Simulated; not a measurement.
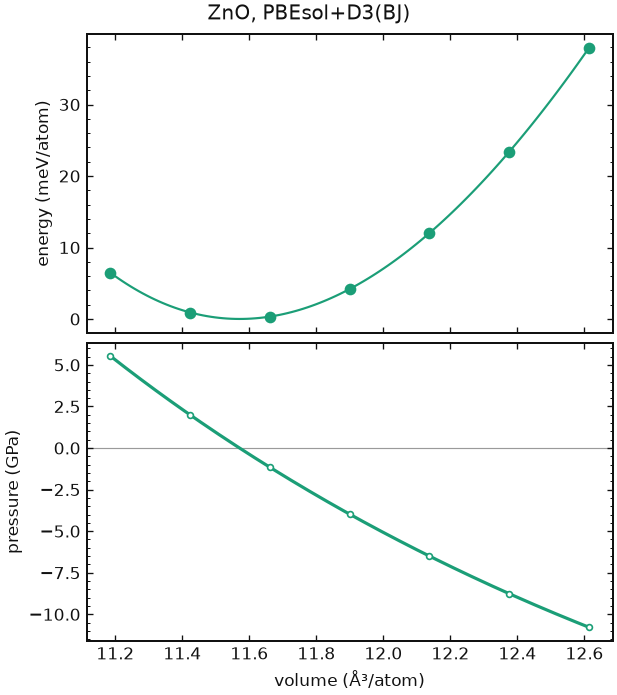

The plot gives the computed energy and pressure against volume for ZnO, space group P6_3mc (No. 186).

Cell as given: a = 3.249 Å, b = 3.249 Å, c = 5.206 Å, α = 90.00°, β = 90.00°, γ = 120.00°; 4 atoms.

Method: plane-wave DFT, no spin polarisation; energies at scaled volumes of the given cell, shape and fractions fixed, counted from the fit's minimum, third-order Birch-Murnaghan fit. Level: PBEsol with D3(BJ).

k mesh 9×9×5; occupations Fermi–Dirac; smearing width 0.05 eV; potentials built-in PAW; wave cutoff 420 eV; density cutoff 1680 eV.

Give the fitted equation-of-state parameters.

A third-order Birch–Murnaghan fit gives V0 = 11.57 Å³/atom, B0 = 152 GPa and B′ = 4.5.

Read off the course of the pressure.

It falls from 5.53 GPa at volume 11.19 Å³/atom to −10.78 GPa at 12.61 Å³/atom, and changes sign near 11.57 Å³/atom.

Keep in mind: the atomic fractions, and in a volume scan the shape, are frozen while scaling, which makes layered, chain and framework solids too stiff.

Time and hardware: the PBEsol+D3(BJ) equation of state behind this (4 atoms in its input) took 46 s (wall time) on 2 threads of Intel Xeon at 2.5 GHz (Skylake/Cascade Lake). The host was shared with other jobs. The program was a development build.
